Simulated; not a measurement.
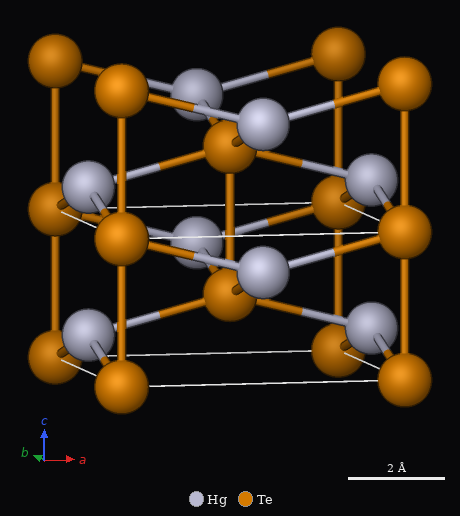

The starting point is a symmetric starting cell of HgTe. Style: ball-and-stick. Shown: the conventional cell (2 times the calculation's cell), repeated 1 × 1 × 2 with one cell outlined, slightly off an axis. Lengths and directions refer to the drawn axes.

Theory: DFT PBEsol, scalar-relativistic, plane waves, PAW. Set-up: plane-wave cutoff 420 eV; k-point mesh 16 × 16 × 16; occupations gaussian; smearing width 0.1 eV; no spin polarisation.

Change: The cell is strained by −7.4 % along c and −1.4 % across it (volume −10.0 %), the atoms keeping their fractional coordinates. No relaxation follows. The starting cell wasn't computed here and needn't be at equilibrium, so pressure and forces aren't due to the change alone.

> Predict the response.

The pressure is 2.8 GPa (not all of it need come from the change, since the unchanged cell can be under pressure at this level too). The principal stresses (compression positive) are 6.9 GPa along c and 0.7 GPa across it. All forces vanish by symmetry. Among the bonded contacts that change: Te–Te 3.119 → 2.887 Å, Hg–Te 3.144 → 3.088 Å. The space group stays I-4m2 (No. 119).

Drawn alike, the variant:

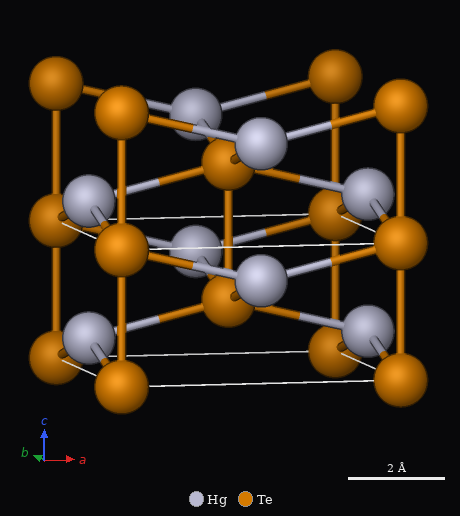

The PBEsol single point behind this (2 atoms in its input) needed 2.2 min on one thread (processor not recorded). Launch command: `dft run input.yaml --threads 1 --pin off --max-ram 1331MiB --backend cpu --events-out ev --progress --plain --runs-dir out`. The program was a development build.
